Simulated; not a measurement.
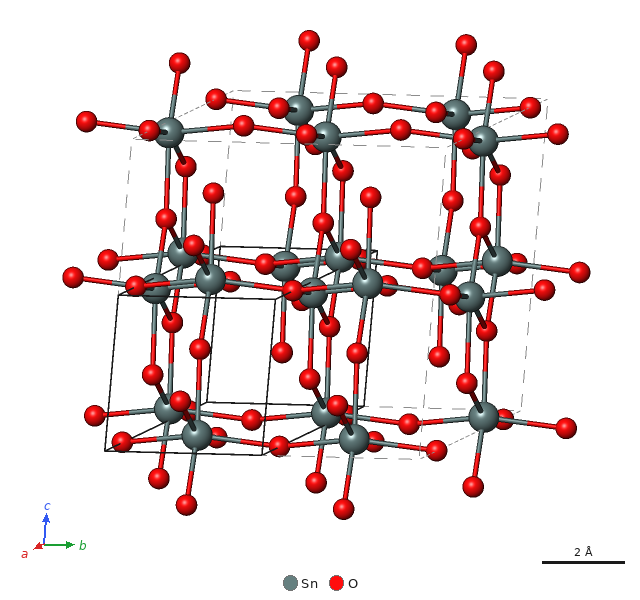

Shown here is a ball-and-stick view of the crystal, taken slightly off an axis. A 1×2×2 array of cells is drawn; the conventional unit cell has the solid edges. Some neighbours outside the box are added.

SnO2, space group C2/m (No. 12), a = 10.93 Å, b = 3.97 Å, c = 3.97 Å, α = 90.00°, β = 111.32°, γ = 90.00°.

Electronic-structure method: DFT LDA, scalar-relativistic, plane waves, PAW. Parameters: a kinetic-energy cutoff of 420 eV, k-points about 0.22 Å⁻¹ apart, Gaussian smearing of 0.05 eV, no spin polarisation.

**Classify it as metallic or gapped, with the value.**

A semiconductor at this level, with a gap of 1.34 eV on the k-mesh (the true edges may lie between mesh points, so the gap can be somewhat smaller).

**Would the cell expand or shrink if it could?**

The computed pressure is -0.7 GPa (stretched: it would shrink). The stress isn't hydrostatic: its largest component is 10.3 GPa in size.

It derives from a structure listed in the Materials Project. The cell was then strained or its atoms displaced on purpose. It was the input of a calculation with the program.

At this level of theory the run's own cell isn't at rest (force components up to 2.0 eV/Å), so its distances can differ from those at equilibrium, the more so the softer the solid.

Cost: a run of the LDA single point behind this (6 atoms in its input) needed 19 s of wall time on 2 threads of Intel Xeon Platinum 8375C (Ice Lake), with a peak memory of 0.77 GiB. Launch command: `dft run input.yaml --threads 2 --pin off --max-ram 5120MiB --backend cpu --events-out ev --progress --plain --runs-dir out`. The host was shared with other jobs. The program was a development build.
